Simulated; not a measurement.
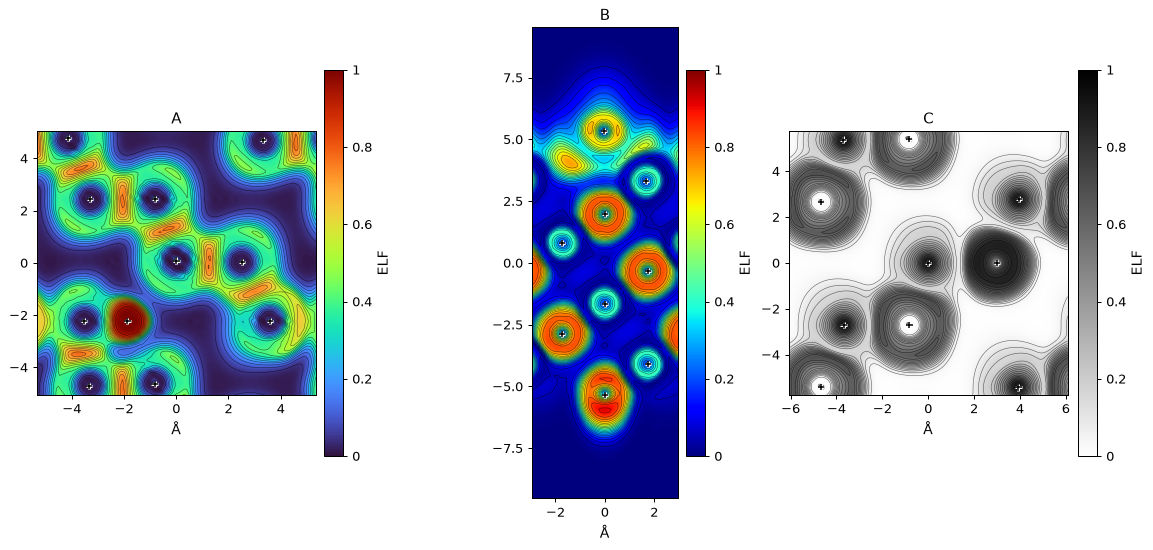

The electron localisation function of 3 systems, each on a plane through atoms (crosses mark nuclei in the plane).

The calculation used an electronic-structure code, DFT PBE, scalar-relativistic, plane waves, PAW.

System 1: Ge$_{32}$H (cell with a defect), the (010) plane of the calculation cell. Computed without spin polarisation.

```
Ge H
1.0
    -5.76107   -5.76107    5.76107
     5.76107    5.76107    5.76107
    -5.76107    5.76107   -5.76107
Ge H
32 1
Direct
  0.74353 0.49997 0.73737
  0.00013 0.50003 0.49719
  0.74305 0.74802 0.49750
  0.24766 0.49999 0.24691
  0.00570 0.76224 0.26190
  0.74307 0.99786 0.24766
  0.52484 0.49998 0.99963
  0.24769 0.74726 0.99965
  0.00014 0.99750 0.99965
  0.74357 0.23768 0.99962
  0.49504 0.74981 0.75160
  0.24525 0.00214 0.74985
  0.00038 0.25266 0.75232
  0.50255 0.00244 0.50207
  0.24523 0.25019 0.50179
  0.49507 0.25198 0.24947
  0.99670 0.24581 0.99961
  0.25533 0.25898 0.75863
  0.99667 0.49997 0.74551
  0.49236 0.24772 0.49665
  0.24976 0.50001 0.49758
  0.99534 0.75075 0.50266
  0.74465 0.24931 0.25190
  0.49630 0.49999 0.24063
  0.25071 0.75410 0.25375
  0.99534 0.00299 0.25038
  0.81096 0.49995 0.99962
  0.49633 0.74098 0.99964
  0.24980 0.99795 0.99967
  0.74462 0.75223 0.74893
  0.49237 0.99701 0.74736
  0.75179 0.00202 0.50166
  0.97692 0.49994 0.99961
```

System 2: Mg$_{12}$RuO$_{12}$ (slab), the (11̄0) plane of the calculation cell, a cut from vacuum to vacuum. Relaxed with some atoms or directions held in place (force components of up to 1.6 eV/Å remain); spin-polarised.

System 3: Cd$_{16}$Te$_{15}$Cl (cell charge +1, with a compensating background) (cell with a defect), the (011̄) plane of the calculation cell. 

```xyz
32
Lattice="-6.6174 6.6174 -6.6174 -6.6174 -6.6174 6.6174 6.6174 6.6174 6.6174" Properties=species:S:1:pos:R:3 pbc="T T T"
Cd   -6.6692    6.5600    6.5620
Cd   -0.0026    9.8983    3.3144
Cd   -9.8575   -0.0646    3.3725
Cd    0.0288    6.6066    6.6072
Cd   -3.3268    3.3142   -0.0062
Cd   -6.6206    0.0193    6.6115
Cd   -0.0017    3.3111    9.9016
Cd   -3.3274   -0.0093    3.3171
Cd   -0.0389    3.3480    3.3504
Cd   -3.2974    0.0205    9.9344
Cd   -9.8688    3.3622   -0.0540
Cd   -6.6214    6.6080    0.0227
Cd   -3.2992    9.9334    0.0230
Cd   -6.5875    3.3130    3.3140
Cd   -3.2947    6.6069    3.2844
Cd   -3.2968    3.2820    6.6080
Cl    1.6494    1.6621    1.6545
Te   -4.9870    4.9730   -1.6677
Te   -8.2790    1.6815    4.9513
Te   -4.9580    1.6504    1.6529
Te   -1.6337    4.9440    1.6283
Te   -4.9576    1.6510    8.2708
Te   -4.9871   -1.6710    4.9761
Te   -1.6340    1.6255    4.9466
Te    1.6841    4.9438    4.9452
Te   -8.2538   -4.9378    4.9767
Te   -8.2812    4.9466    1.6821
Te   -4.9575    8.2679    1.6534
Te   -8.2535    4.9743   -4.9352
Te   -4.9309    4.9751    4.9763
Te   -1.6646    8.2425    4.9775
Te   -1.6623    4.9730    8.2427
```

### Match each panel to its system.

Panel A is system 1, Ge$_{32}$H: the plane holds Ge and H. Ge–H (1.66 Å): the ELF climbs to about 1 towards the hydrogen. Panel B is system 2, Mg$_{12}$RuO$_{12}$: the plane holds O, Mg and Ru. Mg–O (2.09 Å): the ELF peaks at about 0.85 in the valence shell of O, 0.7 Å from its nucleus, and is about 0.30 at the midpoint. Panel C is system 3, Cd$_{16}$Te$_{15}$Cl: the plane holds Cd, Cl and Te. Cd–Te (2.84 Å): the ELF peaks at about 0.65 in the valence shell of Te, 1.2 Å from its nucleus, and is about 0.50 at the midpoint.

Run times: 3 timed runs behind this (PBE relaxation; inputs of 25 to 33 atoms) needed 81 s to 17 min of wall time each, on 4 to 8 threads of AMD EPYC 7R43 (Zen 3) or Intel Xeon Platinum 8375C (Ice Lake). Launch command of the longest: `dft run input.yaml --threads 4 --pin off --max-ram 10240MiB --backend cpu --events-out ev --progress --plain --runs-dir out`. The hosts were shared with other jobs. The program was a development build.
